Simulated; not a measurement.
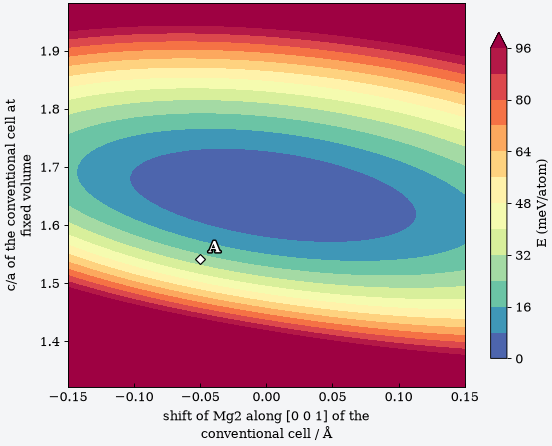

SrMg2Sb2 (P-3m1, No. 164; 5 atoms in the cell). The energy is mapped over a free internal coordinate and the cell. Coordinates scanned: (1) shift of Mg2 along [0 0 1] of the conventional cell, Cartesian (0 0 1), its symmetry partners moved as symmetry demands (measured in the relaxed cell); (2) c/a of the conventional cell at fixed volume. Nothing is relaxed (all other coordinates fixed). The scan uses a 7 × 7 grid. Points are written as (first, second). All energies are given in meV/atom relative to the lowest grid point. The band gap closes in part of the range. Computed with DFT PBEsol, scalar-relativistic, plane waves, PAW. Settings: cutoff 520 eV, k-mesh 9×9×4 in the order of the run's cell vectors, gaussian smearing 0.05 eV, no spin polarisation.

The picture shows filled contours, one colour for all values above the top of the scale, the point A. Between grid points the surface is interpolated.

Which way does the force act at A, and how strong is it?

Answer. A, at (−0.05 Å, 1.54), is not a stationary point. The computed force is 220 meV/atom for each Å towards larger values of the first coordinate and 440 meV/atom for each unit towards larger values of the second coordinate.

Run time: the run behind this (5 atoms in its input) needed 11 min (wall time) on one thread of Arm Neoverse V2. Launch command: `dft run input.yaml --threads 1 --pin off --max-ram 2048MiB --backend cpu --events-out ev --progress --plain --runs-dir out`. The host was shared, and the program was a development build.
